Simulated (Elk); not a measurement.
## LuSe: single-point calculation (part 2 of 2)

The same run, continued: LuSe (Fm-3m, 2 atoms in the cell); DFT, LDA (Perdew-Wang), all-electron APW+lo, speed of light scaled, Dirac cores, scalar-relativistic bands, no spin polarisation (Elk 11.2.3 (patched build)); R·Gmax 7.5, 10×10×10 k-mesh. The structure derives from an entry of the Crystallography Open Database. It belongs to a series of runs on one base structure; here: speed of light scaled by 3.

Geometry of the input (Å; fractional positions):
```
0.0000  2.7880  2.7880
2.7880  0.0000  2.7880
2.7880  2.7880  0.0000
Lu 0.0000  0.0000  0.0000
Se 0.5000  0.5000  0.5000
```

**INFO.OUT, continued**
```
Charges :
 core                        :    64.00000000
 valence                     :    41.00000000
 interstitial                :    3.378989271
 muffin-tins (core leakage)
  species : 1 (Lu)
   atom 1                    :    69.10627705     (  0.4048245330E-06)
  species : 2 (Se)
   atom 1                    :    32.51473368     (  0.1214943973E-03)
 total in muffin-tins        :    101.6210107
 total calculated charge     :    104.9999189
 total charge                :    105.0000000
 error                       :   0.8109592216E-04

┌─────────────────┐
│ Loop number : 2 │
└─────────────────┘

Energies :
 Fermi                       :     0.22064132938155
 sum of occupied eigenvalues :     -9778.0915159445
 electron kinetic            :      16460.653985514
 core electron kinetic       :      15750.012289885
 Coulomb                     :     -32417.543683977
 Coulomb potential           :     -25748.424841817
 nuclear-nuclear             :     -1597.8580211860
 electron-nuclear            :     -35921.007083368
 Hartree                     :      5101.3214205770
 Madelung                    :     -19543.331263069
 xc potential                :     -490.32065964144
 exchange                    :     -354.12889513515
 correlation                 :     -10.337797528114
 electron entropic           :    -0.35310190279265E-03
 total energy                :     -16321.356744228

Charges :
 core                        :    64.00000000
 valence                     :    41.00000000
 interstitial                :    3.379564053
 muffin-tins (core leakage)
  species : 1 (Lu)
   atom 1                    :    69.10820169     (  0.4036330736E-06)
  species : 2 (Se)
   atom 1                    :    32.51223425     (  0.1214847281E-03)
 total in muffin-tins        :    101.6204359
 total calculated charge     :    104.9999190
 total charge                :    105.0000000
 error                       :   0.8104864534E-04

RMS change in Kohn-Sham potential (target) :   0.7043530746E-01 (  0.1000000000E-05)
Absolute change in total energy (target)   :   0.3283629905E-01 (  0.1000000000E-04)

[... loops left out ...]

┌──────────────────┐
│ Loop number : 16 │
└──────────────────┘

Energies :
 Fermi                       :     0.34278080927877
 sum of occupied eigenvalues :     -9766.7507240326
 electron kinetic            :      16463.313973573
 core electron kinetic       :      15750.464095472
 Coulomb                     :     -32419.603776893
 Coulomb potential           :     -25746.479862310
 nuclear-nuclear             :     -1597.8580211860
 electron-nuclear            :     -35927.101650718
 Hartree                     :      5105.3558950105
 Madelung                    :     -19546.363845738
 xc potential                :     -483.58483529521
 exchange                    :     -354.22627812737
 correlation                 :     -10.339196064421
 electron entropic           :    -0.31959794543169E-03
 total energy                :     -16320.855597110

Charges :
 core                        :    64.00000000
 valence                     :    41.00000000
 interstitial                :    3.412193063
 muffin-tins (core leakage)
  species : 1 (Lu)
   atom 1                    :    69.19398835     (  0.3619207263E-06)
  species : 2 (Se)
   atom 1                    :    32.39381859     (  0.1187923627E-03)
 total in muffin-tins        :    101.5878069
 total calculated charge     :    104.9999227
 total charge                :    105.0000000
 error                       :   0.7734701832E-04

RMS change in Kohn-Sham potential (target) :   0.7460060827E-08 (  0.1000000000E-05)
Absolute change in total energy (target)   :   0.4482959412E-05 (  0.1000000000E-04)

Convergence targets achieved

┌──────────────────┐
│ Loop number : 17 │
└──────────────────┘

Energies :
 Fermi                       :     0.34278080135587
 sum of occupied eigenvalues :     -9766.7507248662
 electron kinetic            :      16463.313972747
 core electron kinetic       :      15750.464094848
 Coulomb                     :     -32419.603776851
 Coulomb potential           :     -25746.479862289
 nuclear-nuclear             :     -1597.8580211860
 electron-nuclear            :     -35927.101650721
 Hartree                     :      5105.3558950555
 Madelung                    :     -19546.363845707
 xc potential                :     -483.58483532484
 exchange                    :     -354.22627812716
 correlation                 :     -10.339196064598
 electron entropic           :    -0.31959795570818E-03
 total energy                :     -16320.855597894

Charges :
 core                        :    64.00000000
 valence                     :    41.00000000
 interstitial                :    3.412193055
 muffin-tins (core leakage)
  species : 1 (Lu)
   atom 1                    :    69.19398835     (  0.3619174507E-06)
  species : 2 (Se)
   atom 1                    :    32.39381860     (  0.1187923638E-03)
 total in muffin-tins        :    101.5878069
 total calculated charge     :    104.9999227
 total charge                :    105.0000000
 error                       :   0.7734700519E-04

┌──────────────────────────────┐
│ Self-consistent loop stopped │
└──────────────────────────────┘

Warning : core states of species 2 leak from the muffin-tin :   0.1187923638E-03

Wrote STATE.OUT
```

**File EVALCORE.OUT**
```
Species :    1 (Lu), atom :    1
 n =  1, l =  0, k =  1 :   -2163.116037
 n =  2, l =  0, k =  1 :   -353.2016859
 n =  2, l =  1, k =  1 :   -337.8848125
 n =  2, l =  1, k =  2 :   -334.0006048
 n =  3, l =  0, k =  1 :   -78.99719462
 n =  3, l =  1, k =  1 :   -71.97985306
 n =  3, l =  1, k =  2 :   -71.16121874
 n =  3, l =  2, k =  2 :   -58.15786691
 n =  3, l =  2, k =  3 :   -57.94772263
 n =  4, l =  0, k =  1 :   -14.81973349
 n =  4, l =  1, k =  1 :   -11.94988204
 n =  4, l =  1, k =  2 :   -11.76642710
 n =  4, l =  2, k =  2 :   -6.610343221
 n =  4, l =  2, k =  3 :   -6.570601848

Species :    2 (Se), atom :    1
 n =  1, l =  0, k =  1 :   -451.5861070
 n =  2, l =  0, k =  1 :   -56.98562957
 n =  2, l =  1, k =  1 :   -51.16464545
 n =  2, l =  1, k =  2 :   -50.99983080
 n =  3, l =  0, k =  1 :   -7.076138812
 n =  3, l =  1, k =  1 :   -5.075828277
 n =  3, l =  1, k =  2 :   -5.052716277
```

**File EFG.OUT**
```
(electric field gradient tensor is in Cartesian coordinates)


Species :    1 (Lu), atom :    1

 EFG tensor :
 -0.3107199017E-16  0.4344109543E-16 -0.5532221292E-16
  0.4344109543E-16  0.2305181814E-16  0.2473468897E-16
 -0.5532221292E-16  0.2473468897E-16  0.8020172026E-17
 trace :  -0.2157041538E-31
 eigenvalues :
 -0.9178449075E-16  0.4122584172E-16  0.5055864903E-16


Species :    2 (Se), atom :    1

 EFG tensor :
 -0.4874254545E-16 -0.2220614013E-16  0.6085784241E-16
 -0.2220614013E-16  0.4400484473E-17  0.2077267961E-16
  0.6085784241E-16  0.2077267961E-16  0.4434206097E-16
 trace :   0.5608307998E-30
 eigenvalues :
 -0.8803087797E-16  0.1244129704E-16  0.7558958093E-16
```

**File LINENGY.OUT**
```
Species : 1 (Lu), atom : 1
 APW functions :
  l = 0, energy derivative = 0 :   0.1500000000
  l = 1, energy derivative = 0 :   0.1500000000
  l = 2, energy derivative = 0 :   0.1500000000
  l = 3, energy derivative = 0 :   0.1500000000
  l = 4, energy derivative = 0 :   0.1500000000
  l = 5, energy derivative = 0 :   0.1500000000
  l = 6, energy derivative = 0 :   0.1500000000
  l = 7, energy derivative = 0 :   0.1500000000
  l = 8, energy derivative = 0 :   0.1500000000
 local-orbital functions :
  l.o. = 1, l = 0, energy derivative = 0 :   0.1500000000
  l.o. = 1, l = 0, energy derivative = 1 :   0.1500000000
  l.o. = 2, l = 1, energy derivative = 0 :   0.1500000000
  l.o. = 2, l = 1, energy derivative = 1 :   0.1500000000
  l.o. = 3, l = 2, energy derivative = 0 :   0.1500000000
  l.o. = 3, l = 2, energy derivative = 1 :   0.1500000000
  l.o. = 4, l = 3, energy derivative = 0 :   0.1500000000
  l.o. = 4, l = 3, energy derivative = 1 :   0.1500000000
  l.o. = 5, l = 3, energy derivative = 0 :   0.1500000000
  l.o. = 5, l = 3, energy derivative = 0 :  -0.2566599532E-01
  l.o. = 6, l = 0, energy derivative = 0 :   0.1500000000
  l.o. = 6, l = 0, energy derivative = 0 :   -1.387463545
  l.o. = 7, l = 1, energy derivative = 0 :   0.1500000000
  l.o. = 7, l = 1, energy derivative = 0 :  -0.5960026885
  l.o. = 8, l = 3, energy derivative = 0 :   0.1500000000
  l.o. = 8, l = 3, energy derivative = 1 :   0.1500000000
  l.o. = 8, l = 3, energy derivative = 2 :   0.1500000000

Species : 2 (Se), atom : 1
 APW functions :
  l = 0, energy derivative = 0 :   0.1500000000
  l = 1, energy derivative = 0 :   0.1500000000
  l = 2, energy derivative = 0 :   0.1500000000
  l = 3, energy derivative = 0 :   0.1500000000
  l = 4, energy derivative = 0 :   0.1500000000
  l = 5, energy derivative = 0 :   0.1500000000
  l = 6, energy derivative = 0 :   0.1500000000
  l = 7, energy derivative = 0 :   0.1500000000
  l = 8, energy derivative = 0 :   0.1500000000
 local-orbital functions :
  l.o. = 1, l = 0, energy derivative = 0 :   0.1500000000
  l.o. = 1, l = 0, energy derivative = 1 :   0.1500000000
  l.o. = 2, l = 1, energy derivative = 0 :   0.1500000000
  l.o. = 2, l = 1, energy derivative = 1 :   0.1500000000
  l.o. = 3, l = 2, energy derivative = 0 :   0.1500000000
  l.o. = 3, l = 2, energy derivative = 1 :   0.1500000000
  l.o. = 4, l = 2, energy derivative = 0 :   0.1500000000
  l.o. = 4, l = 2, energy derivative = 0 :   -1.507360494
  l.o. = 5, l = 0, energy derivative = 0 :   0.1500000000
  l.o. = 5, l = 0, energy derivative = 0 :   0.1879603414E-01
  l.o. = 6, l = 2, energy derivative = 0 :   0.1500000000
  l.o. = 6, l = 2, energy derivative = 1 :   0.1500000000
  l.o. = 6, l = 2, energy derivative = 2 :   0.1500000000
```

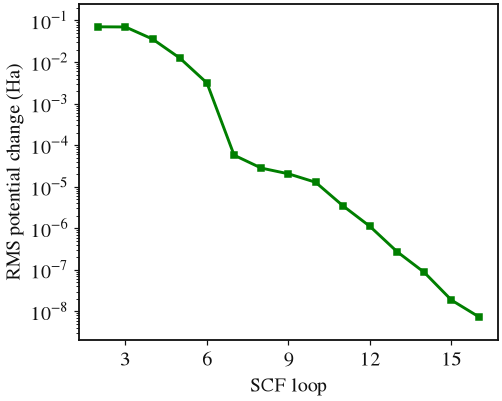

Fig. 1: Convergence of the self-consistent field: RMS potential change against the SCF loop. The residual falls at every step.

**Key numbers**

| quantity | value |
| --- | --- |
| outcome | converged |
| space group (tolerance 0.01 Å) | Fm-3m (225) |
| total energy | −16320.855598 hartree |
| Fermi energy | 0.342781 hartree |
| wall time | 34 s |
| peak memory | 0.07 GiB |

The program warns: core states of species 2 leak from the muffin-tin.

Hardware used: one thread of Arm Neoverse V1. The host was shared with other jobs.
